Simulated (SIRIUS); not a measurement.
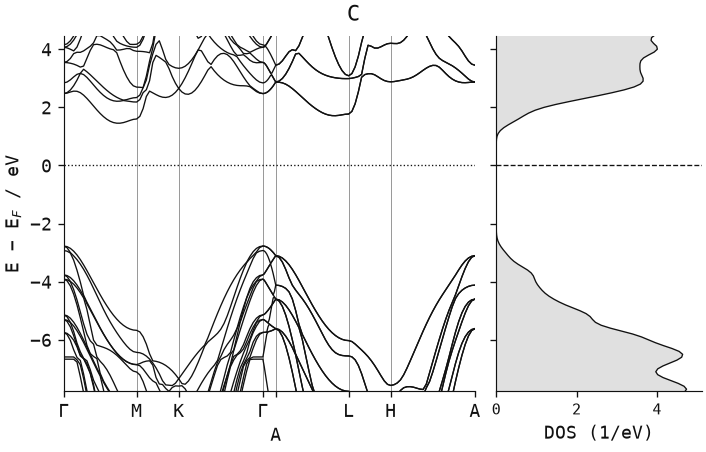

Band structure and density of states. Energies are counted from the Fermi level. The path runs straight from each named point to the next. The DOS curve is built from the levels of the k mesh with Gaussians 0.55 eV wide, which also blur the band edges; ripples of that width can come from the mesh.

> Which Bravais lattice do the labels of the path belong to?

A hexagonal (primitive) lattice: the path Γ–M–K–Γ–A–L–H–A runs through the special points of its Brillouin zone.

System: C, space group P6_3/mmc, 12 atoms in the cell.

```cif
data_structure
_symmetry_space_group_name_H-M 'P 1'
_symmetry_Int_Tables_number 1
_cell_length_a 2.5221
_cell_length_b 2.5221
_cell_length_c 12.3557
_cell_angle_alpha 90.000
_cell_angle_beta 90.000
_cell_angle_gamma 120.000
_cell_volume 68.06
loop_
_atom_site_label
_atom_site_type_symbol
_atom_site_fract_x
_atom_site_fract_y
_atom_site_fract_z
_atom_site_occupancy
C1 C 0.66667 0.33333 0.35417 1
C2 C 0.33333 0.66667 0.85417 1
C3 C 0.66667 0.33333 0.14583 1
C4 C 0.33333 0.66667 0.64583 1
C5 C 0.66667 0.33333 0.47917 1
C6 C 0.33333 0.66667 0.97917 1
C7 C 0.66667 0.33333 0.02083 1
C8 C 0.33333 0.66667 0.52083 1
C9 C 0.00000 0.00000 0.81250 1
C10 C 0.00000 0.00000 0.31250 1
C11 C 0.00000 0.00000 0.68750 1
C12 C 0.00000 0.00000 0.18750 1
```

Level of theory: PBEsol, all-electron FP-LAPW, no spin polarisation, no spin-orbit coupling, 12×12×3 k mesh; code SIRIUS.

> Read off the fundamental gap and say whether it is direct.

The material is gapped. The gap along this path is 4.23 eV and indirect, from the valence-band top at Γ to the conduction-band bottom between Γ and M; the smallest direct gap is 5.25 eV, at Γ.

> What are the direct gaps at A, K and L?

The direct gaps are 5.98 eV at A, 9.99 eV at K and 7.80 eV at L.

> How many bands meet at the valence-band top?

Two bands meet at the valence-band top at Γ: it is doubly degenerate (spin aside). The next level lies only 0.15 eV lower.

LDA, GGA and most meta-GGA functionals understate gaps. This is a hexagonal form of diamond, not graphite.

Timing: the PBEsol band structure behind this (12 atoms in its input) needed 28 min on one thread of Arm Neoverse V2. The host was shared, so the time is rough.
